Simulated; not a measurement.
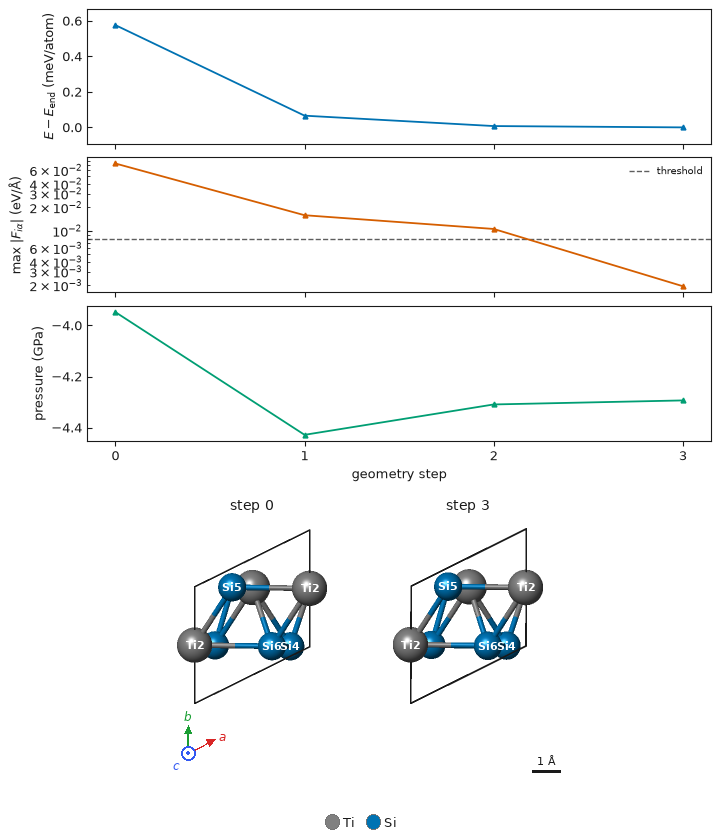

First and last geometry of a relaxation of a crystal of TiSi$_{2}$ (set up in P-1), with the history of the run. A ball-and-stick model of the cell of the calculation, reduced to other axes, seen along the c axis. Lengths and directions refer to the drawn axes.

Case: biaxial strain in the a-b plane of +2.0 %; c and atoms relaxed.

The calculation used an electronic-structure code, DFT PBEsol, scalar-relativistic, plane waves, PAW.

Input
```yaml
crystal:
  lattice:
    - [0.0, 4.172882521, 4.3330080044]
    - [2.4284956034, 0.0, 4.3330080044]
    - [2.3363034014, 4.1192293554, 0.0516704232]
  atoms:
    - { symbol: Ti, position: [0.7502363816, 0.7488557878, 0.7522724335] }
    - { symbol: Ti, position: [0.4997636184, 0.5011442122, 0.4977275665] }
    - { symbol: Si, position: [0.0871268949, 0.4126160723, 0.0879683016] }
    - { symbol: Si, position: [0.4141692978, 0.0860044709, 0.4154627626] }
    - { symbol: Si, position: [0.1628731051, 0.8373839277, 0.1620316984] }
    - { symbol: Si, position: [0.8358307022, 0.1639955291, 0.8345372374] }
basis:
  ecutwfc: 420
kpoints:
  mp_grid: { grid: [10, 10, 10] }
hamiltonian:
  xc: pbesol
scf:
  occupations: { method: gaussian, width: 0.1 }
output:
  forces: true
  stress: true
  eigenvalues: true
relax:
  adjacent_minimum: "off"
  f_tol: 0.008
  max_steps: 40
  cell: { stress_tol: 0.015, fix: [a, b, gamma] }
```

Command:
```bash
dft run input.yaml --threads 1 --pin off --max-ram 2560MiB --backend cpu --events-out ev --progress --plain --runs-dir out
```

Question: Did the run converge, and what did it change?

Answer: The run was cut off at its time limit before it had confirmed the relaxation, so the last structure need not be the relaxed one. The largest moves relative to the cell, 0.011 Å, are those of Ti1, Ti2, Si3 and Si5. Ti1 goes along [2 −1 1]. Largest moves by element: Ti 0.011 Å, Si 0.011 Å. Cell: a 4.736 → 4.749 Å (+0.3 %), b 4.765 → 4.784 Å (+0.4 %), c 4.878 → 4.873 Å (−0.1 %), γ 61.1° → 60.9°. Volume +0.3 %. Some distances before and after: Ti1–Ti2 3.146 → 3.126 Å, Ti1–Si3 2.717 → 2.730 Å, Ti1–Si5 2.538 → 2.548 Å, Si3–Si5 2.560 → 2.551 Å. The space group stays P-1 (No. 2). The energy falls by 0.6 meV per atom in 3 geometry steps. Largest force component: 0.073 eV/Å at the start, 0.002 eV/Å at the end. Pressure: −3.95 GPa at the start and −4.29 GPa at the end. The run took 4.7 min on 1 thread of Intel(R) Xeon(R) Platinum 8259CL CPU @ 2.50GHz (Skylake/Cascade Lake) (shared host), peak memory 1.1 GiB.
